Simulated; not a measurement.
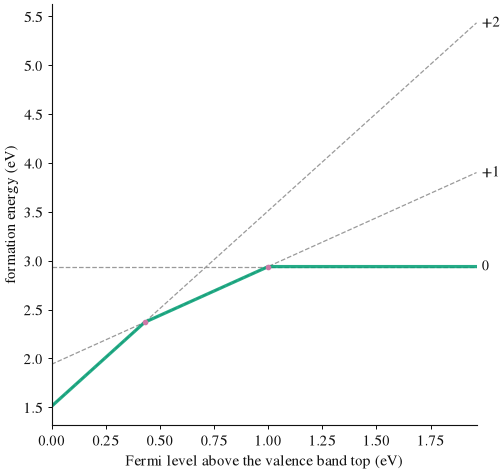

How it was computed, with an electronic-structure code: charge states of a point defect in a periodic supercell, each relaxed, energies over the elements' standard states with the Fermi level at the host's valence band top, point-charge and potential alignment terms added, no band filling term, levels over that top; plane waves with PAW datasets; energies extrapolated to zero smearing. Level: PBE, allowed.

host atoms in supercell 36; wave cutoff 420 eV; k mesh 2×2×2; occupations Gaussian; smearing width 0.01 eV; k shift (0.5, 0.5, 0.5) (mesh steps); start displacement 0.05 Å; defect kind substitution; removed element Al; added element Sb; defect place (0.3333, 0.6667, 0) (fraction of the host cell vector); host gap 1.962 eV; static dielectric xx yy zz (10.22, 10.22, 10.99).

Cell as given: a = 3.888 Å, b = 3.888 Å, c = 6.381 Å, α = 90.00°, β = 90.00°, γ = 120.00°; 4 atoms.

Figure. Formation energy of each charge state against the Fermi level for substitution (removed Al, added Sb) in AlP. The thick line follows the lowest charge state; the axis spans the host's computed gap.

The stable charge changes at 0.43 eV (+2/+1) and 1.00 eV (+1/0) above the valence band top. Of the charges run, the lowest is +2 at the valence band top, +1 at mid-gap and 0 at the conduction band bottom, 1.96 eV higher. With the Fermi level at mid-gap the formation energy is 2.9 eV against the elements' standard states.

Keep in mind: charged cell in a neutralising background; coarse k mesh; fractional moment from partly filled bands; narrow smearing for a metal; random start near the defect, other minima possible; small supercell.

Wall times with 36 atoms in the input: PBE single point, 12 s on 4 threads of AMD EPYC 7R43 (Zen 3); PBE relaxation (3 runs), 67 s to 3.9 min each on 4 threads of Intel Xeon Platinum 8488C (Sapphire Rapids). Launch command: `dft run input.yaml --threads 4 --pin off --max-ram 10240MiB --backend cpu --events-out ev --progress --plain --runs-dir out`. Each time covers all that its run computed. The machines were shared, and the program was a development build.
